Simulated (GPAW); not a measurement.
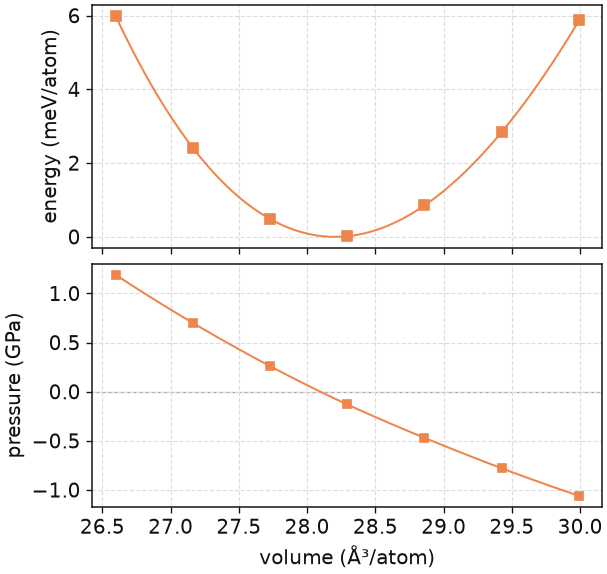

**Figure.** Energy and pressure against volume for KCl, space group Pm-3m (No. 221).

A third-order Birch–Murnaghan fit gives V0 = 28.20 Å³/atom, B0 = 18.7 GPa and B′ = 4.8. The energy is 5.99 meV/atom at volume 26.60 Å³/atom and 5.87 meV/atom at 29.99 Å³/atom; the lowest computed point is at volume 28.29 Å³/atom (0.02 meV/atom), and no other minimum shows. The pressure falls from 1.19 GPa at volume 26.60 Å³/atom to −1.06 GPa at 29.99 Å³/atom, and changes sign near 28.11 Å³/atom.

Method: PAW DFT in plane waves, on a grid or in atomic orbitals, no spin polarisation; energies at scaled volumes of the given cell, shape and fractions fixed, counted from the fit's minimum, third-order Birch-Murnaghan fit (GPAW 26.7.0). Level: PBE.

- k mesh: 7×7×7
- occupations: Fermi–Dirac
- smearing width: 0.05 eV
- potentials: GPAW PAW data sets (gpaw data 1.2.1)
- wave cutoff: 600 eV
- program settings: basis pw

Cell as given: a = 3.839 Å, b = 3.839 Å, c = 3.839 Å, α = 90.00°, β = 90.00°, γ = 90.00°; 2 atoms.

Input of the run:
```
from ase.eos import EquationOfState
from ase.io import Trajectory, read
from ase.units import GPa
from gpaw import GPAW, PW

atoms = read('POSCAR')

traj = Trajectory('eos.traj', 'w')
volumes, energies = [], []
for x in [0.94, 0.96, 0.98, 1.0, 1.02, 1.04, 1.06]:
    a = atoms.copy()
    a.set_cell(atoms.cell * x**(1 / 3), scale_atoms=True)
    calc = GPAW(mode=PW(600),
                xc='PBE',
                kpts={'size': (7, 7, 7), 'gamma': True},
                occupations={'name': 'fermi-dirac', 'width': 0.05},
                nbands=16,
                convergence={'density': 1e-05, 'energy': 1e-05},
                maxiter=150,
                txt=f'eos-{x:.2f}.txt')
    a.calc = calc
    energies.append(a.get_potential_energy(force_consistent=True))
    volumes.append(a.get_volume())
    p = -a.get_stress()[:3].mean() / GPa
    calc.write(f'eos-{x:.2f}.gpw')
    traj.write(a)
    print(f'{x:.2f} {volumes[-1]:10.4f} A^3 {energies[-1]:14.6f} eV {p:9.3f} GPa', flush=True)

v0, e0, B = EquationOfState(volumes, energies, eos='birchmurnaghan').fit()
print(f'V0 = {v0:.4f} A^3, E0 = {e0:.6f} eV, B0 = {B / GPa:.2f} GPa')
```

Run as:
```bash
OMP_NUM_THREADS=1 python run.py
```

Timing: the PBE equation of state behind this (2 atoms in its input) took 39 s on one thread of Intel Xeon 6975P-C (Granite Rapids). The host was shared with other jobs, which can slow a run.
